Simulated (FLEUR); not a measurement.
## PtS$_{2}$: 7 runs along one coordinate

System: PtS$_{2}$ (P-3m1, 3 atoms in the cell).
Method: Kohn-Sham DFT of a periodic cell, PBEsol, all-electron, no spin polarisation (FLEUR MaX-R8.1 (later development tree)).

The 7 runs differ only in the geometry, by an even scaling of the cell at fixed fractional positions. The structure derives from an entry of the Crystallography Open Database.

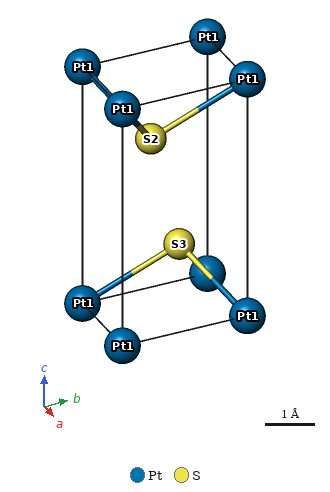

Figure 1. The structure of run 4 (ball-and-stick view of the cell of the calculation, seen slightly off an axis; atoms are numbered from 1 in the order of the input). An atom can appear more than once, as a periodic image.

### Input of run 4
```
<?xml version="1.0" encoding="UTF-8" standalone="no"?>
<fleurInput fleurInputVersion="0.39">
   <comment>
      PtS2                                                                                                
   </comment>
   <calculationSetup>
      <cutoffs Kmax="6.09" Gmax="18.9" GmaxXC="18.9" numbands="0"/>
      <scfLoop itmax="60" minDistance="0.00001" maxIterBroyd="15" imix="Anderson" alpha="0.05" precondParam="0.0" spinf="2.0" sdNocoIR="T"/>
      <coreElectrons ctail="T" frcor="F" kcrel="0" coretail_lmax="0"/>
      <xcFunctional name="PBEs" relativisticCorrections="F"/>
      <magnetism jspins="1"/>
      <soc l_soc="F" theta="0.0" phi="0.0" spav="F"/>
      <expertModes spex="0" secvar="F"/>
      <geometryOptimization l_f="T" forcealpha="1.0" forcemix="BFGS" epsdisp="0.0005" epsforce="0.0002"/>
      <ldaU l_linMix="F" mixParam="0.05" spinf="1.0"/>
   </calculationSetup>
   <cell>
      <bzIntegration valenceElectrons="30.0" mode="hist" fermiSmearingEnergy="0.00183747">
         <kPointListSelection listName="default-1"/>
         <!-- k-points included here -->
         <xi:include xmlns:xi="http://www.w3.org/2001/XInclude" href="kpts.xml"> </xi:include>
      </bzIntegration>
      <!-- symmetry operations included here -->
      <xi:include xmlns:xi="http://www.w3.org/2001/XInclude" href="sym.xml"> </xi:include>
      <bulkLattice scale="1.0">
         <bravaisMatrix>
            <row-1>    6.6956776046827198     0.0000000000000000     0.0000000000000000</row-1>
            <row-2>   -3.3478388023413599     5.7986269012265188     0.0000000000000000</row-2>
            <row-3>    0.0000000000000000     0.0000000000000000     9.5219519966344794</row-3>
         </bravaisMatrix>
      </bulkLattice>
   </cell>
   <atomSpecies>
      <species name="Platinum (Pt)" element="Pt" atomicNumber="78">
         <mtSphere radius="2.22" gridPoints="807" logIncrement="0.017"/>
         <atomicCutoffs lmax="10" lnonsphr="10"/>
         <electronConfig flipSpins="F">
            <coreConfig>(1s1/2) (2s1/2) (2p1/2) (2p3/2) (3s1/2) (3p1/2) (3p3/2) (4s1/2) (3d3/2) (3d5/2) (4p1/2) (4p3/2) (4d3/2) (4d5/2) (4f5/2) (4f7/2)</coreConfig>
            <valenceConfig>(5s1/2) (5p1/2) (5p3/2) (6s1/2) (5d3/2) (5d5/2)</valenceConfig>
            <stateOccupation state="(6s1/2)" spinUp="0.500000" spinDown="0.500000"/>
            <stateOccupation state="(5d3/2)" spinUp="1.800000" spinDown="1.800000"/>
            <stateOccupation state="(5d5/2)" spinUp="2.700000" spinDown="2.700000"/>
         </electronConfig>
         <energyParameters s="6" p="6" d="5" f="5"/>
         <lo type="SCLO" l="0" n="5" eDeriv="0"/>
         <lo type="SCLO" l="1" n="5" eDeriv="0"/>
         <lo type="SCLO" l="1" n="5" eDeriv="1"/>
         <lo type="SCLO" l="2" n="5" eDeriv="2"/>
         <lo type="SCLO" l="3" n="5" eDeriv="2"/>
      </species>
      <species name="Sulfur (S)" element="S" atomicNumber="16">
         <mtSphere radius="1.61" gridPoints="549" logIncrement="0.021"/>
         <atomicCutoffs lmax="8" lnonsphr="8"/>
         <electronConfig flipSpins="F">
            <coreConfig>(1s1/2) (2s1/2) (2p1/2) (2p3/2)</coreConfig>
            <valenceConfig>(3s1/2) (3p1/2) (3p3/2)</valenceConfig>
            <stateOccupation state="(3p1/2)" spinUp="0.666667" spinDown="0.666667"/>
            <stateOccupation state="(3p3/2)" spinUp="1.333333" spinDown="1.333333"/>
         </electronConfig>
         <energyParameters s="3" p="3" d="3" f="4"/>
         <lo type="SCLO" l="0" n="3" eDeriv="2"/>
         <lo type="SCLO" l="1" n="3" eDeriv="2"/>
         <lo type="SCLO" l="2" n="3" eDeriv="2"/>
         <lo type="SCLO" l="3" n="4" eDeriv="2"/>
      </species>
   </atomSpecies>
   <atomGroups>
      <atomGroup species="Platinum (Pt)">
         <relPos label="                   1">.0000000000 .0000000000 .0000000000</relPos>
         <force calculate="T" relaxXYZ="TTT"/>
      </atomGroup>
      <atomGroup species="Sulfur (S)">
         <relPos label="                   2">-1.000/3.000 1.000/3.000 -.2270000000</relPos>
         <relPos label="                   3">1.000/3.000 -1.000/3.000 .2270000000</relPos>
         <force calculate="T" relaxXYZ="TTT"/>
      </atomGroup>
   </atomGroups>
   <output dos="F" band="F" slice="F">
      <checks vchk="F" cdinf="F"/>
      <bandDOS minEnergy="-.5*Htr" maxEnergy="0.5*Htr" sigma="0.015" storeEVData="T"/>
      <vacuumDOS vacdos="F" integ="F" star="F" nstars="0" locx1="0.0" locy1="0.0" locx2="0.0" locy2="0.0" nstm="0" tworkf="0.0"/>
      <unfoldingBand unfoldBand="F" supercellX="1" supercellY="1" supercellZ="1"/>
      <plotting iplot="0" polar="F">
         <plot TwoD="T" vec1="  1.0  0.0  0.0" vec2="  0.0  1.0  0.0" vec3="  0.0  0.0  1.0" zero="  0.0  0.0  0.0" file="plot"/>
      </plotting>
      <chargeDensitySlicing numkpt="0" minEigenval="0.0" maxEigenval="0.0" nnne="0" pallst="F"/>
      <specialOutput eonly="F"/>
      <moessbauerParams electricFieldGradient="T" isomerShift="T" coreHyperfine="T" valenceHyperfine="T"/>
      <magneticCircularDichroism mcd="F" energyLo="-10.0" energyUp="0.0"/>
   </output>
  <!-- We include the file relax.xml here to enable relaxations (see documentation) -->
  <xi:include xmlns:xi="http://www.w3.org/2001/XInclude" href="relax.xml"> <xi:fallback/> </xi:include>
</fleurInput>
```

Command:
```bash
inpgen -f crystal.txt -profile fastHighL; mpirun -n 4 fleur_MPI -pe_per_kpt 1
```

Lattice vectors (Å) and fractional positions of run 4:
```
   3.543200    0.000000    0.000000
  -1.771600    3.068501    0.000000
   0.000000    0.000000    5.038800
Pt  0.000000  0.000000  0.000000
S   0.666667  0.333333  0.773000
S   0.333333  0.666667  0.227000
```

Run 6 has the same physical settings and fractional positions; its lattice vectors (Å) are:
```
   3.589826    0.000000    0.000000
  -1.794913    3.108881    0.000000
   0.000000    0.000000    5.105108
```

### Results, with one run withheld

| run | volume per atom (Å³) | free energy per atom, from the lowest run given (meV) | gap on the mesh (eV) |
| --- | --- | --- | --- |
| 1 | 17.165 | 96.25 | 1.01 |
| 2 | 17.531 | 59.25 | 0.99 |
| 3 | 17.896 | 31.88 | 0.97 |
| 4 | 18.261 | 13.13 | 0.95 |
| 5 | 18.626 | 2.09 | 0.93 |
| 6 | 18.992 | ? | ? |
| 7 | 19.357 | 0.00 | 0.89 |

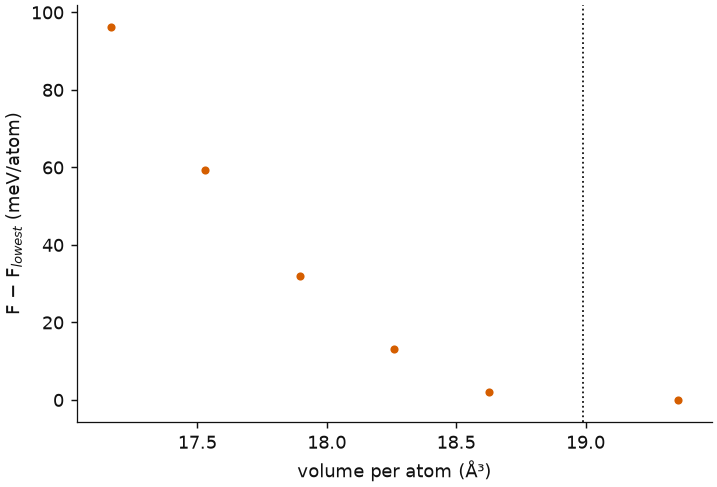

Figure 2. Free energy per atom of the runs given; the dotted line marks run 6.

Fit the runs given and predict run 6.

A cubic polynomial in V^(−2/3) (the Birch–Murnaghan form), fitted to the 6 runs given, misses them by at most 0.02 meV per atom. With x = V^(−2/3) − 0.14498 Å⁻², it reads F = 19.67 + 9198 x + 9.7946e+05 x² + 2.0347e+06 x³ (meV per atom). At run 6 it gives −2.07 meV per atom, and the run itself gives −2.04. The fit has its minimum at 19.046 Å³ per atom, where V d²F/dV² gives 140 GPa. Cell shape and fractional positions are held, so this is the stiffness under even scaling; the relaxed bulk modulus wasn't computed and can be far lower in a crystal of layers, chains or molecules like this one. The gap on the mesh goes, without turning, from 1.01 eV in run 1 to 0.89 eV in run 7; run 6 has 0.91 eV. These are gaps of this functional on this mesh, which can miss the band edges; they aren't the measured gap.

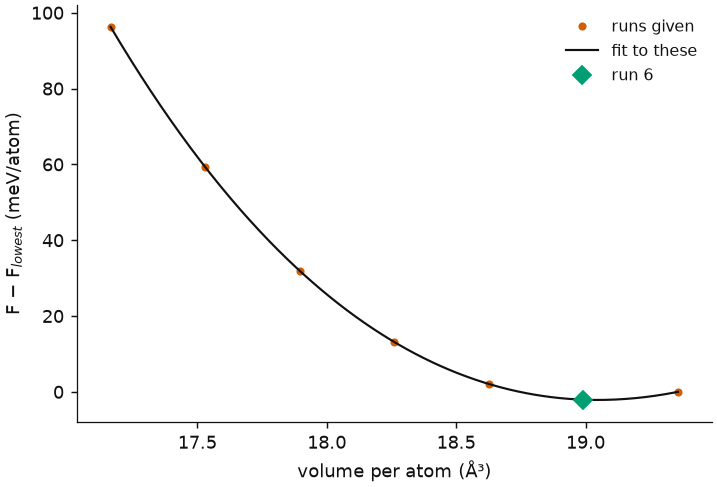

Figure 3. The fit and the withheld run.

### Output (run 6)
```
Welcome to FLEUR        (www.flapw.de)
      MaX-Release 8.1          (www.max-centre.eu)

 ========== k-point set info ==========
 Selected k-point list: default-1
 k-point list type: mesh
 9 x 9 x 5
 Number of k points: 50

 ------------Calculation Setup---------------------------
 Number of MPI-tasks      :            4
 Number of PE/node        :            4
 Number of OMP-threads    :            1
 Using exactly            1  PE per kpt
 Using exactly            1  PE per kpt
 Using exactly            1  PE per kpt
 Using exactly            1  PE per kpt
 k-points in parallel     :            4
 pe's per k-point         :            1
 No of k-point loops      :           12
 Info/Warning             : your k-point parallelism is not fully load-balanced
 Eigenvalue solver        :       lapack
 Number of basis functions:         1606
 Approximate size of matrices (H+S) per k-point:         0.038 GB
 --------------------------------------------------------

 Iteration:     1   Distance:      18.17888359 me/bohr^3

 Iteration:     2   Distance:      15.15443830 me/bohr^3

 Iteration:     3   Distance:       7.25219556 me/bohr^3

 Iteration:     4   Distance:       3.72418474 me/bohr^3

 Iteration:     5   Distance:       1.89515538 me/bohr^3

 Iteration:     6   Distance:       0.38650978 me/bohr^3

 Iteration:     7   Distance:       0.33481624 me/bohr^3

 Iteration:     8   Distance:       0.09891559 me/bohr^3

 Iteration:     9   Distance:       0.02981727 me/bohr^3

 Iteration:    10   Distance:       0.01945655 me/bohr^3

 Iteration:    11   Distance:       0.00258191 me/bohr^3

 Iteration:    12   Distance:       0.00222803 me/bohr^3

 Iteration:    13   Distance:       0.00025366 me/bohr^3

 Iteration:    14   Distance:       0.00005608 me/bohr^3

 Iteration:    15   Distance:       0.00003644 me/bohr^3

 Iteration:    16   Distance:       0.00003310 me/bohr^3

 Iteration:    17   Distance:       0.00002081 me/bohr^3

 Iteration:    18   Distance:       0.00001007 me/bohr^3

 Iteration:    19   Distance:       0.00000285 me/bohr^3

 ********************************************************************
 Run finished successfully
 Stop message:
   all done
 ********************************************************************
```

Notes: Spin–orbit coupling is left out, which matters for Pt.

Wall-clock times with 3 atoms in the input: PBEsol equation of state (6 runs), 4.2 to 5.9 min each; PBEsol single point, 6.1 min. They ran on 4 MPI ranks of Intel Xeon Platinum 8259CL (Skylake/Cascade Lake). This isn't a like-for-like benchmark. The hosts were shared with other jobs.
